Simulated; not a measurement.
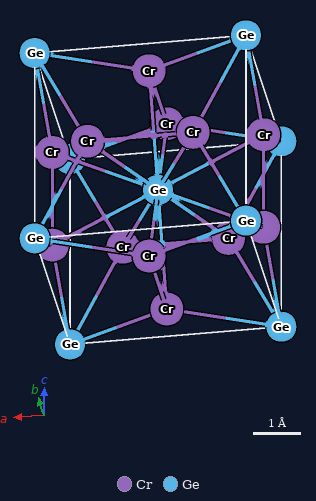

Normal modes of a crystal of Cr$_{3}$Ge, space group Pm-3n (No. 223), at the zone centre. Style: ball-and-stick. Shown: the cell of the calculation, from a free direction.

Level of theory: DFT PBE, scalar-relativistic, plane waves, PAW. Settings: plane-wave cutoff 420 eV; k-point mesh 8 × 8 × 8; occupations fermi dirac; smearing width 0.15 eV; no spin polarisation.

The frequencies depend somewhat on the k-mesh and the smearing.

Give the spectrum at this point.

The calculation's cell holds 8 atoms, so there are 21 optical modes, in 7 levels when close ones are counted together. No level is unstable.

```
level  symmetry  frequency (cm⁻¹)         activity
    1       T₂u               150           silent
    2       T₁u               195  infrared-active
    3       A₂g               245           silent
    4       E_g               253     Raman-active
    5    6-fold               272     not assigned
    6       T₁u               276  infrared-active
    7       T₂u               313           silent
```

In this calculation the crystal has no gap, so free carriers would screen its infrared response.

The modes drawn as arrows (one member of each degenerate set), 6 of the levels:

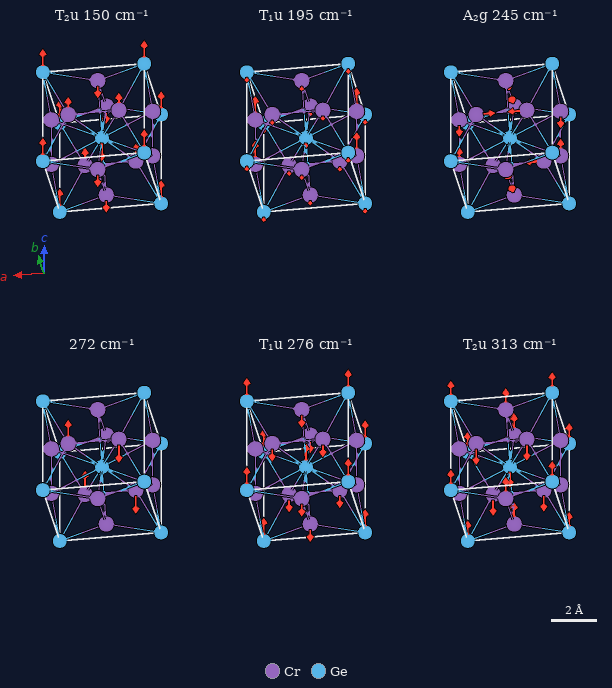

Limits of the set-up: an element that often carries a moment was run without spin polarisation.

The PBE phonon run behind this needed 33 min of wall time on one thread of Intel Xeon at 2.5 GHz (Skylake/Cascade Lake), with a peak memory of 2.3 GiB. Launch command: `dft run input.yaml --threads 1 --pin off --max-ram 2560MiB --backend cpu --events-out ev --progress --plain --runs-dir out`. The host was shared, and the program was a development build.
